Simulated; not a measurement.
## Run report: Sn12CO23, single-point calculation (part 1 of 3)

System: Sn12CO23 (defect cell, 36 atoms in the cell).
Method: DFT PBE, scalar-relativistic, plane waves, PAW, spin-polarised.

The structure derives from a Materials Project entry. Figures and captions count atoms from 1; the log counts them from 0 in places.

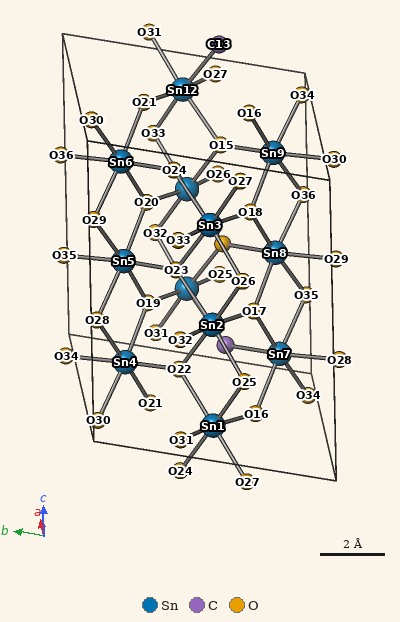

The input geometry (ball-and-stick view of the cell of the calculation, seen at an oblique angle; bonded neighbours outside the cell are drawn too; atoms are numbered from 1 in the order of the input). An atom can appear more than once, as a periodic image.

**Summary**

```tsv
quantity	value
outcome	converged
electrons treated	310
free energy	−85583.6302 eV
Fermi energy	5.966 eV
gap on the k-point mesh	0.84 eV
net moment of the cell	0.00 μB
integrated absolute moment	0.88 μB
largest force (length of the vector)	0.010 eV/Å
hardware	4 threads of Intel Xeon (Sapphire Rapids), 16 GiB of memory available, shared host
wall time	2.2 min (CPU time 8.8 min)
peak memory	2.4 GiB
```

**Notes**

The mesh needn't hold the band edges, so the true gap of this method can differ. The k-point mesh may be coarse for a cell of this size, so the results may not be converged.

**Input file**
```yaml
crystal:
  lattice:
    - [-5.37331, 5.37331, 1.616233]
    - [-5.37331, -5.37331, 1.616233]
    - [0.0, 0.0, 9.697398]
  atoms:
    - { symbol: Sn, position: [0.184904522, 0.4866574792, 0.0540449534] }
    - { symbol: Sn, position: [0.183421658, 0.4821684902, 0.3904598318] }
    - { symbol: Sn, position: [0.184857139, 0.4817756438, 0.7220590341] }
    - { symbol: Sn, position: [0.4817790301, 0.8178593839, 0.1158143833] }
    - { symbol: Sn, position: [0.4828992198, 0.8153205223, 0.4520445646] }
    - { symbol: Sn, position: [0.4829203358, 0.8180575499, 0.7828542809] }
    - { symbol: Sn, position: [0.5020416182, 0.1764272286, 0.2205750477], spin: 0.2 }
    - { symbol: Sn, position: [0.5190164309, 0.1833319244, 0.5500668548] }
    - { symbol: Sn, position: [0.5172691449, 0.1843329972, 0.8828261431] }
    - { symbol: Sn, position: [0.8217210155, 0.5244631782, 0.2777561687], spin: 0.2 }
    - { symbol: Sn, position: [0.8159472513, 0.515533828, 0.6119690422] }
    - { symbol: Sn, position: [0.8218076208, 0.5235401036, 0.9402248203], spin: 0.2 }
    - { symbol: C, position: [0.6949233491, 0.3812255198, 0.1542082149], spin: 0.2 }
    - { symbol: O, position: [0.7020378147, 0.3835703101, 0.4879558869] }
    - { symbol: O, position: [0.7016868202, 0.3828871563, 0.8171961121] }
    - { symbol: O, position: [0.3731708305, 0.2933442799, 0.0521747524] }
    - { symbol: O, position: [0.3731894276, 0.2916016003, 0.3936084886] }
    - { symbol: O, position: [0.3811812185, 0.2960356055, 0.720045817] }
    - { symbol: O, position: [0.6194557963, 0.7073558156, 0.2786574642] }
    - { symbol: O, position: [0.6202584251, 0.7033182066, 0.6134031789] }
    - { symbol: O, position: [0.6190341519, 0.7051757582, 0.9461767121] }
    - { symbol: O, position: [0.3070742018, 0.6116875782, 0.1817902159] }
    - { symbol: O, position: [0.2992037608, 0.6169499228, 0.5142645529] }
    - { symbol: O, position: [0.301387367, 0.6171996366, 0.8454615763] }
    - { symbol: O, position: [0.054730378, 0.3662228634, 0.2629208457] }
    - { symbol: O, position: [0.0512588063, 0.3649013173, 0.5981421074] }
    - { symbol: O, position: [0.0535306588, 0.3655679093, 0.930114061] }
    - { symbol: O, position: [0.3576204696, 0.9433512964, 0.2837377966] }
    - { symbol: O, position: [0.3639688815, 0.9473214804, 0.6154173684] }
    - { symbol: O, position: [0.3626738179, 0.9474413499, 0.9475031724] }
    - { symbol: O, position: [0.9592520144, 0.644477405, 0.0663120519] }
    - { symbol: O, position: [0.9501151778, 0.6379508599, 0.4035972067] }
    - { symbol: O, position: [0.9500085678, 0.6378065218, 0.7340823255] }
    - { symbol: O, position: [0.6317184125, 0.0501109839, 0.0525215225] }
    - { symbol: O, position: [0.6326016467, 0.0490538451, 0.3868736897] }
    - { symbol: O, position: [0.6363863085, 0.0521534422, 0.7190947959] }
magnetization:
  spin_polarized: true
basis:
  ecutwfc: 420
  fft_grid_basis: typed
kpoints:
  mp_grid: { grid: [2, 2, 1] }
hamiltonian:
  xc: pbe
  pseudopotentials: { kind: paw }
scf:
  occupations: { method: gaussian, width: 0.05 }
output:
  forces: true
  stress: false
  eigenvalues: true
  bader: true
  write_density: true
  volumetric_format: npy
  populations: true
```

Run as:
```bash
dft run input.yaml --threads 4 --pin off --max-ram 10240MiB --backend cpu --events-out ev --progress --plain --runs-dir out
```

**Output**
```
Engine: dft, x86_64-unknown-linux-gnu
Pseudopotentials: kind: paw
Pseudopotential: Sn, paw, valence charge 14, recommended cutoff 420 eV (normal), Sn.paw
Pseudopotential: C, paw, valence charge 4, recommended cutoff 420 eV (normal), C.paw
Pseudopotential: O, paw, valence charge 6, recommended cutoff 420 eV (normal), O.paw
Functional definition: PBE
  parameter kappa = 0.804
  parameter beta = 0.06672455060314922
  exchange = pbe_x(kappa = kappa, mu = beta*pi^2/3)
  correlation = pbe_c(beta = beta)
Crystal: 36 atoms, lattice volume = 559.975 Å³
Basis set: ecut = 420 eV, 10947 PW (Γ), exchange–correlation on 108×108×144 points (8 copies of the dense FFT grid, shifted against one another)
Bands: 192, of which v1, the nominal top of the filled ones, is band 155 counted from 1 (154 counted from 0)
Symmetry: 1 space group operations
Space group: P1 (ITA 1), of the structure as read, at distance tolerance 8.2e-5 Å
Magnetic group: BNS 1.1 (UNI 1), of the structure as read, at distance tolerance 8.2e-5 Å
k-points: 4
Non-local potential: Sn, projectors of the file, l = 0: 2, l = 1: 2, l = 2: 2, l = 3: 2
Non-local potential: C, projectors of the file, l = 0: 2, l = 1: 2, l = 2: 1
Non-local potential: O, projectors of the file, l = 0: 2, l = 1: 2, l = 2: 1
PAW form: soft (Blöchl's): semilocal exchange-correlation on the pseudo side does not see the compensation charge
PAW one-centre angular grid: Sn, 590 points (default); XC on 64 Gauss nodes
PAW one-centre angular grid: C, 110 points (default); XC on 64 Gauss nodes
PAW one-centre angular grid: O, 110 points (default); XC on 64 Gauss nodes
Initial density: superposition of atomic densities (chi_scale 0.1, normalization cell, long waves kept (reshape's long-wave potential 0.35 eV rms))
Starting moments: Σ|m| = 0.8 μB on 4 of 36 sites
Initial wavefunctions: pseudopotential atomic-orbital guess
Functional: x = pbe(κ = 0.804, μ = 0.2195149727645171), c = pbe(β = 0.06672455060314922)
SCF iter   1: F=—  HF=-85590.036276 eV  |F-HF|=—  |Δ(HF+E_count)|=         —  Δρ=3.80e-2 (↑3.52e-2 ↓3.80e-2)  dr2=2.40e1  dr2_m=8.67e-2  M=0.000 μB ∫|m|=0.204 μB  β_m=0.30  ethr=3.10e-3  ⟨swp⟩=5.0  Hψ=5648  notcnv=0  defer=132
preconditioner: auto → Resta (q_TF=auto, 2.472 Å⁻¹)  ε∞=3.0  [insulator: Δε(μ)=0.300 eV  Ē_g=19.323 eV  σ=0.050 eV  W_gap=1.00  n_scr=140 (ndim 8)  ℏωp=27.6 eV  f_vac=0.181  D(μ)=0.00/eV (n_scr^D=0)  ε∞_Penn≈3.0]
spin=Collinear: Resta preconditioning applied to the charge; magnetization (m = ρ↑ − ρ↓) channel mixes plain (no charge-response kernel on spin).
SCF iter   2: F=—  HF=-85585.864921 eV  |F-HF|=—  |Δ(HF+E_count)|=    4.17e0  Δρ=2.50e-2 (↑2.33e-2 ↓2.50e-2)  dr2=9.07e0  dr2_m=4.53e-2  M=0.000 μB ∫|m|=0.108 μB  β_m=0.30  ethr=3.10e-3  ⟨swp⟩=3.0  Hψ=2460  notcnv=0  defer=237
SCF iter   3: F=—  HF=-85583.772708 eV  |F-HF|=—  |Δ(HF+E_count)|=    2.09e0  Δρ=1.05e-2 (↑9.80e-3 ↓1.05e-2)  dr2=1.27e0  dr2_m=2.28e-2  M=0.000 μB ∫|m|=0.083 μB  β_m=0.30  ethr=2.92e-3  ⟨swp⟩=2.9  Hψ=1946  notcnv=0  defer=237
SCF iter   4: F=—  HF=-85583.559587 eV  |F-HF|=—  |Δ(HF+E_count)|=   2.13e-1  Δρ=3.45e-3 (↑3.45e-3 ↓3.20e-3)  dr2=1.49e-1  dr2_m=1.16e-2  M=0.000 μB ∫|m|=0.065 μB  β_m=0.30  ethr=4.09e-4  ⟨swp⟩=3.0  Hψ=3057  notcnv=0  defer=247
SCF iter   5: F=—  HF=-85583.568765 eV  |F-HF|=—  |Δ(HF+E_count)|=   9.18e-3  Δρ=1.94e-3 (↑1.94e-3 ↓1.60e-3)  dr2=3.89e-2  dr2_m=5.88e-3  M=0.000 μB ∫|m|=0.054 μB  β_m=0.30  ethr=4.81e-5  ⟨swp⟩=2.0  Hψ=1914  notcnv=0  defer=247
SCF iter   6: F=—  HF=-85583.591779 eV  |F-HF|=—  |Δ(HF+E_count)|=   2.30e-2  Δρ=1.03e-3 (↑9.28e-4 ↓1.03e-3)  dr2=6.97e-3  dr2_m=3.01e-3  M=0.000 μB ∫|m|=0.046 μB  β_m=0.30  ethr=1.26e-5  ⟨swp⟩=2.0  Hψ=2469  notcnv=0  defer=247
SCF iter   7: F=—  HF=-85583.594010 eV  |F-HF|=—  |Δ(HF+E_count)|=   2.23e-3  Δρ=6.48e-4 (↑5.69e-4 ↓6.48e-4)  dr2=1.41e-3  dr2_m=1.58e-3  M=0.000 μB ∫|m|=0.037 μB  β_m=0.30  ethr=2.25e-6  ⟨swp⟩=2.0  Hψ=1865  notcnv=0  defer=247
Mixer restart at iter 7: flushing history
spin-set hold released at iteration 7 (site moments contracting): the magnetisation degrees of freedom join the quasi-Newton model from the next iteration; the mixer history was flushed
SCF iter   8: F=—  HF=-85583.594173 eV  |F-HF|=—  |Δ(HF+E_count)|=   1.62e-4  Δρ=4.59e-4 (↑4.27e-4 ↓4.59e-4)  dr2=8.19e-4  dr2_m=8.38e-4  M=0.000 μB ∫|m|=0.030 μB  β_m=0.64  ethr=4.56e-7  ⟨swp⟩=2.9  Hψ=2312  notcnv=0  defer=247
SCF iter   9: F=—  HF=-85583.594596 eV  |F-HF|=—  |Δ(HF+E_count)|=   4.24e-4  Δρ=8.24e-5 (↑8.24e-5 ↓8.01e-5)  dr2=1.06e-4  dr2_m=2.16e-5  M=0.000 μB ∫|m|=0.011 μB  β_m=0.77  ethr=2.64e-7  ⟨swp⟩=2.0  Hψ=2343  notcnv=0  defer=247
SCF iter  10: F=—  HF=-85583.594571 eV  |F-HF|=—  |Δ(HF+E_count)|=   2.57e-5  Δρ=6.64e-5 (↑5.83e-5 ↓6.64e-5)  dr2=7.52e-5  dr2_m=3.86e-6  M=0.000 μB ∫|m|=0.009 μB  β_m=0.70  ethr=3.43e-8  ⟨swp⟩=2.5  Hψ=2030  notcnv=0  defer=247
SCF iter  11: F=—  HF=-85583.595047 eV  |F-HF|=—  |Δ(HF+E_count)|=   4.76e-4  Δρ=3.00e-5 (↑3.00e-5 ↓2.52e-5)  dr2=1.04e-5  dr2_m=2.22e-6  M=0.000 μB ∫|m|=0.010 μB  β_m=0.76  ethr=2.43e-8  ⟨swp⟩=2.0  Hψ=2095  notcnv=0  defer=247
SCF iter  12: F=—  HF=-85583.595040 eV  |F-HF|=—  |Δ(HF+E_count)|=   6.25e-6  Δρ=2.79e-5 (↑2.79e-5 ↓2.64e-5)  dr2=4.61e-6  dr2_m=2.79e-6  M=0.000 μB ∫|m|=0.013 μB  β_m=0.76  ethr=3.35e-9  ⟨swp⟩=2.9  Hψ=1993  notcnv=0  defer=247
SCF iter  13: F=—  HF=-85583.595044 eV  |F-HF|=—  |Δ(HF+E_count)|=   3.64e-6  Δρ=2.94e-5 (↑2.86e-5 ↓2.94e-5)  dr2=1.98e-7  dr2_m=4.28e-6  M=0.000 μB ∫|m|=0.016 μB  β_m=0.88  ethr=1.49e-9  ⟨swp⟩=2.4  Hψ=2002  notcnv=0  defer=247
SCF iter  14: F=—  HF=-85583.595051 eV  |F-HF|=—  |Δ(HF+E_count)|=   7.25e-6  Δρ=3.48e-5 (↑3.48e-5 ↓3.47e-5)  dr2=2.95e-8  dr2_m=6.18e-6  M=0.000 μB ∫|m|=0.019 μB  β_m=0.88  ethr=3.23e-11  ⟨swp⟩=19.0  Hψ=9338  notcnv=0
SCF iter  15: F=-85583.595079 eV  HF=-85583.595068 eV  |F-HF|=1.13e-5  |Δ(HF+E_count)|=   1.67e-5  Δρ=4.89e-5 (↑4.48e-5 ↓4.89e-5)  dr2=3.71e-6  dr2_m=1.04e-5  M=0.000 μB ∫|m|=0.025 μB  β_m=0.65  ethr=9.53e-12  ⟨swp⟩=7.8  Hψ=6323  notcnv=0  recentre
SCF iter  16: F=-85583.595079 eV  HF=-85583.595065 eV  |F-HF|=1.39e-5  |Δ(HF+E_count)|=   2.99e-6  Δρ=4.38e-5 (↑4.38e-5 ↓4.36e-5)  dr2=2.06e-8  dr2_m=9.80e-6  M=0.000 μB ∫|m|=0.024 μB  β_m=0.83  ethr=9.53e-12  ⟨swp⟩=2.1  Hψ=5773  notcnv=0
SCF iter  17: F=-85583.595114 eV  HF=-85583.595090 eV  |F-HF|=2.33e-5  |Δ(HF+E_count)|=   2.53e-5  Δρ=5.67e-5 (↑5.66e-5 ↓5.67e-5)  dr2=3.70e-8  dr2_m=1.65e-5  M=0.000 μB ∫|m|=0.032 μB  β_m=0.87  ethr=6.65e-12  ⟨swp⟩=8.0  Hψ=6752  notcnv=0
SCF iter  18: F=-85583.595203 eV  HF=-85583.595155 eV  |F-HF|=4.74e-5  |Δ(HF+E_count)|=   6.47e-5  Δρ=8.08e-5 (↑8.08e-5 ↓8.08e-5)  dr2=7.53e-8  dr2_m=3.35e-5  M=0.000 μB ∫|m|=0.045 μB  β_m=0.94  ethr=6.65e-12  ⟨swp⟩=8.5  Hψ=7466  notcnv=0
SCF iter  19: F=-85583.595451 eV  HF=-85583.595337 eV  |F-HF|=1.15e-4  |Δ(HF+E_count)|=   1.82e-4  Δρ=1.26e-4 (↑1.26e-4 ↓1.26e-4)  dr2=4.45e-7  dr2_m=8.10e-5  M=0.000 μB ∫|m|=0.070 μB  β_m=0.97  ethr=6.65e-12  ⟨swp⟩=11.1  Hψ=8464  notcnv=0
SCF iter  20: F=-85583.596198 eV  HF=-85583.595887 eV  |F-HF|=3.11e-4  |Δ(HF+E_count)|=   5.50e-4  Δρ=2.09e-4 (↑2.09e-4 ↓2.09e-4)  dr2=7.47e-6  dr2_m=2.22e-4  M=0.000 μB ∫|m|=0.117 μB  β_m=0.98  ethr=6.65e-12  ⟨swp⟩=6.0  Hψ=5743  notcnv=0
SCF iter  21: F=-85583.598492 eV  HF=-85583.597619 eV  |F-HF|=8.73e-4  |Δ(HF+E_count)|=   1.73e-3  Δρ=3.61e-4 (↑3.61e-4 ↓3.61e-4)  dr2=7.48e-5  dr2_m=6.43e-4  M=0.000 μB ∫|m|=0.203 μB  β_m=0.55  ethr=6.65e-12  ⟨swp⟩=7.0  Hψ=6408  notcnv=0
SCF iter  22: F=-85583.604905 eV  HF=-85583.602915 eV  |F-HF|=1.99e-3  |Δ(HF+E_count)|=   5.30e-3  Δρ=6.23e-4 (↑6.23e-4 ↓6.21e-4)  dr2=8.31e-4  dr2_m=1.72e-3  M=0.000 μB ∫|m|=0.355 μB  β_m=0.78  ethr=6.65e-12  ⟨swp⟩=7.0  Hψ=7175  notcnv=0
SCF iter  23: F=-85583.615984 eV  HF=-85583.615206 eV  |F-HF|=7.77e-4  |Δ(HF+E_count)|=   1.23e-2  Δρ=1.01e-3 (↑1.01e-3 ↓1.00e-3)  dr2=6.61e-3  dr2_m=3.07e-3  M=0.000 μB ∫|m|=0.569 μB  β_m=0.66  ethr=6.65e-12  ⟨swp⟩=8.0  Hψ=7860  notcnv=0
SCF iter  24: F=-85583.622159 eV  HF=-85583.636013 eV  |F-HF|=1.39e-2  |Δ(HF+E_count)|=   2.08e-2  Δρ=1.50e-3 (↑1.50e-3 ↓1.50e-3)  dr2=3.08e-2  dr2_m=9.82e-4  M=0.000 μB ∫|m|=0.880 μB  β_m=0.63  ethr=6.65e-12  ⟨swp⟩=8.2  Hψ=8181  notcnv=0
SCF iter  25: F=-85583.611927 eV  HF=-85583.641043 eV  |F-HF|=2.91e-2  |Δ(HF+E_count)|=   5.03e-3  Δρ=1.95e-3 (↑1.95e-3 ↓1.94e-3)  dr2=5.84e-2  dr2_m=4.79e-4  M=0.000 μB ∫|m|=0.954 μB  β_m=0.63  ethr=6.65e-12  ⟨swp⟩=7.4  Hψ=7561  notcnv=0  defer=244  recentre
SCF iter  26: F=-85583.613344 eV  HF=-85583.620611 eV  |F-HF|=7.27e-3  |Δ(HF+E_count)|=   2.04e-2  Δρ=1.72e-3 (↑1.70e-3 ↓1.72e-3)  dr2=2.99e-2  dr2_m=3.41e-3  M=0.000 μB ∫|m|=1.067 μB  β_m=0.63  ethr=6.65e-12  ⟨swp⟩=8.2  Hψ=8903  notcnv=0  defer=246  recentre
SCF iter  27: F=-85583.627786 eV  HF=-85583.631081 eV  |F-HF|=3.30e-3  |Δ(HF+E_count)|=   1.05e-2  Δρ=5.31e-4 (↑5.29e-4 ↓5.31e-4)  dr2=5.17e-3  dr2_m=1.16e-4  M=0.000 μB ∫|m|=0.876 μB  β_m=0.62  ethr=6.65e-12  ⟨swp⟩=8.4  Hψ=8505  notcnv=0  defer=245
SCF iter  28: F=-85583.630052 eV  HF=-85583.630217 eV  |F-HF|=1.65e-4  |Δ(HF+E_count)|=   8.64e-4  Δρ=1.26e-4 (↑1.26e-4 ↓1.21e-4)  dr2=2.38e-4  dr2_m=1.30e-5  M=0.000 μB ∫|m|=0.867 μB  β_m=0.58  ethr=6.65e-12  ⟨swp⟩=7.8  Hψ=7228  notcnv=0  defer=243
SCF iter  29: F=-85583.630137 eV  HF=-85583.630123 eV  |F-HF|=1.39e-5  |Δ(HF+E_count)|=   9.44e-5  Δρ=6.26e-5 (↑6.12e-5 ↓6.26e-5)  dr2=1.62e-5  dr2_m=1.57e-5  M=0.000 μB ∫|m|=0.854 μB  β_m=0.68  ethr=6.65e-12  ⟨swp⟩=6.0  Hψ=6147  notcnv=0  defer=243
SCF iter  30: F=-85583.630155 eV  HF=-85583.630151 eV  |F-HF|=4.18e-6  |Δ(HF+E_count)|=   2.86e-5  Δρ=5.12e-5 (↑5.02e-5 ↓5.12e-5)  dr2=1.13e-5  dr2_m=1.04e-5  M=0.000 μB ∫|m|=0.875 μB  β_m=0.62  ethr=6.65e-12  ⟨swp⟩=7.0  Hψ=6178  notcnv=0  defer=243
SCF iter  31: F=-85583.630174 eV  HF=-85583.630174 eV  |F-HF|=4.96e-7  |Δ(HF+E_count)|=   2.26e-5  Δρ=1.92e-5 (↑1.92e-5 ↓1.84e-5)  dr2=1.48e-6  dr2_m=1.45e-6  M=0.000 μB ∫|m|=0.869 μB  β_m=0.60  ethr=6.65e-12  ⟨swp⟩=5.0  Hψ=5012  notcnv=0  defer=243
SCF iter  32: F=-85583.630177 eV  HF=-85583.630177 eV  |F-HF|=1.44e-7  |Δ(HF+E_count)|=   3.10e-6  Δρ=6.54e-6 (↑6.54e-6 ↓6.23e-6)  dr2=2.76e-7  dr2_m=1.54e-7  M=0.000 μB ∫|m|=0.867 μB  β_m=0.64  ethr=6.65e-12  ⟨swp⟩=4.1  Hψ=3910  notcnv=0  defer=243
SCF iter  33: F=-85583.630177 eV  HF=-85583.630177 eV  |F-HF|=5.18e-8  |Δ(HF+E_count)|=   2.71e-7  Δρ=2.63e-6 (↑2.63e-6 ↓2.34e-6)  dr2=5.00e-8  dr2_m=2.26e-8  M=0.000 μB ∫|m|=0.866 μB  β_m=0.78  ethr=6.65e-12  ⟨swp⟩=11.0  Hψ=7468  notcnv=0
SCF iter  34: F=-85583.630177 eV  HF=-85583.630177 eV  |F-HF|=1.64e-8  |Δ(HF+E_count)|=   6.87e-9  Δρ=1.88e-6 (↑1.81e-6 ↓1.88e-6)  dr2=2.42e-8  dr2_m=1.23e-8  M=0.000 μB ∫|m|=0.866 μB  β_m=0.89  ethr=6.65e-12  ⟨swp⟩=5.0  Hψ=4584  notcnv=0
SCF iter  35: F=-85583.630177 eV  HF=-85583.630177 eV  |F-HF|=6.61e-9  |Δ(HF+E_count)|=   2.94e-8  Δρ=1.48e-6 (↑1.48e-6 ↓1.40e-6)  dr2=1.70e-8  dr2_m=6.06e-9  M=0.000 μB ∫|m|=0.866 μB  β_m=0.87  ethr=6.65e-12  ⟨swp⟩=5.0  Hψ=4697  notcnv=0
SCF iter  36: F=-85583.630177 eV  HF=-85583.630177 eV  |F-HF|=3.20e-10  |Δ(HF+E_count)|=   1.71e-8  Δρ=9.72e-7 (↑9.36e-7 ↓9.72e-7)  dr2=4.64e-9  dr2_m=3.54e-9  M=0.000 μB ∫|m|=0.866 μB  β_m=0.94  ethr=5.48e-12  ⟨swp⟩=3.9  Hψ=3568  notcnv=0
SCF iter  37: F=-85583.630177 eV  HF=-85583.630177 eV  |F-HF|=4.37e-9  |Δ(HF+E_count)|=   1.38e-8  Δρ=8.06e-7 (↑8.03e-7 ↓8.06e-7)  dr2=6.98e-9  dr2_m=1.70e-9  M=0.000 μB ∫|m|=0.866 μB  β_m=0.91  ethr=1.50e-12  ⟨swp⟩=3.4  Hψ=3458  notcnv=0
SCF iter  38: F=-85583.630177 eV  HF=-85583.630177 eV  |F-HF|=1.78e-9  |Δ(HF+E_count)|=   9.90e-9  Δρ=3.86e-7 (↑3.54e-7 ↓3.86e-7)  dr2=1.91e-9  dr2_m=2.51e-10  M=0.000 μB ∫|m|=0.866 μB  ethr=1.50e-12  ⟨swp⟩=4.8  Hψ=4407  notcnv=0
SCF 1 converged in 38 iterations: F = -85583.630177 eV  dr2 = 1.91e-9
  greatest PAW one-centre occupation: 0.996 electrons in one spin orbital (limit 2), on the Sn atom at site 10 (counted from 0), in its partial waves of l = 2
```

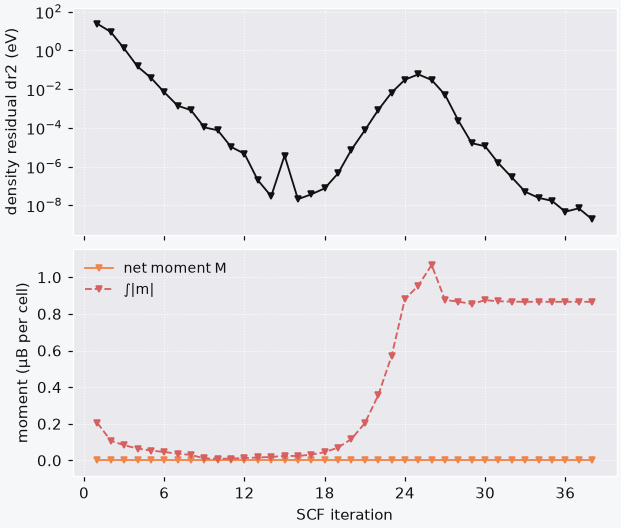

Convergence of the self-consistent field: density residual dr2 and magnetic moment against the SCF iteration. The residual falls unevenly and jumps up by a factor of two or more 8 times on the way down. The net moment stays at 0.0 μB per cell.

```
at 12 of the mixer's solves, the last at iteration 25, it left a direction of its history that read negative out of its fit and stepped the other way along it
WARN: the net moment that the starting moments add up to was not kept: the SCF closed with a net magnetisation of 0.0e0 μB in size, at most 0.1 of the 0.8 μB that the starting moments add up to as vectors. Its absolute magnetisation is 8.7e-1 μB, where they sum to 0.8 μB in size (4 sites): that figure counts also what cancels out within the cell. The system's net moment may be that small; this SCF shows only that its start led to no larger one. To try another start: change the starting moments (crystal.atoms[].spin, magnetization.per_species, magnetization.initial_magnetization, or on a non-collinear deck that types none of these the spinor_matrix: blocks that start its atoms; where the total moment is fixed, keep their sum and leave initial_magnetization as it is; typed ones take the place of any that the run laid by itself, positive ones on a crystal's lanthanoids without a Hubbard term where scf.initial_density.shell_occupations: [] is typed); see also scf.mixing.spin_hold.
SCF converged after 38 iterations
Magnetization: 0.0000 μB (155.0000 up, 155.0000 down)
Absolute magnetization: 0.8829 μB (∫|ρ↑−ρ↓|, with the PAW one-centre terms)
Spin contamination: 0.3770 ħ² per cell (⟨S²⟩ above its minimum at these occupations)
```
